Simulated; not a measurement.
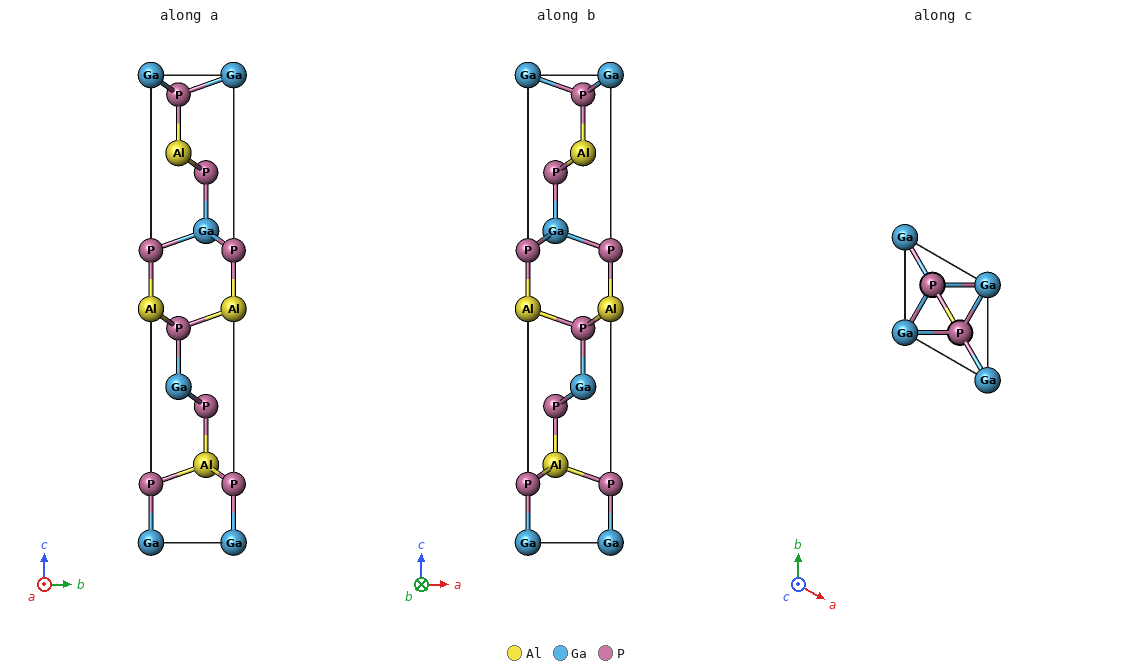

Ball-and-stick representation of a periodic structure, projected along the a axis, along the b axis and along the c axis. The conventional unit cell is outlined; an atom on or near a face, edge or corner is repeated at each equivalent position.

The box has a = 3.86 Å, b = 3.86 Å, c = 18.94 Å, α = 90.00°, β = 90.00°, γ = 120.00°.

The composition is AlGaP2.

### To which lattice type does it belong?

Rhombohedral (trigonal R) lattice; the crystal system is trigonal.

### Name the space group.

R3m (No. 160), with Al on 3a, Ga on 3a, P on 3a and P on 3a.

### What lies around Al?

Each Al has four P in a tetrahedral arrangement at about 2.4 Å.

Provenance: a structure listed in the Materials Project, with elements exchanged, so it need not be a known form of the compound. Relaxation method: DFT r2SCAN, scalar-relativistic, plane waves, PAW.

Cost: the r2SCAN cell relaxation behind this (16 atoms in its input) needed 2 min of wall time on 2 threads of virtual AMD Turin (Zen 5), with a peak memory of 1.9 GiB. The host was shared, and the program was a development build.
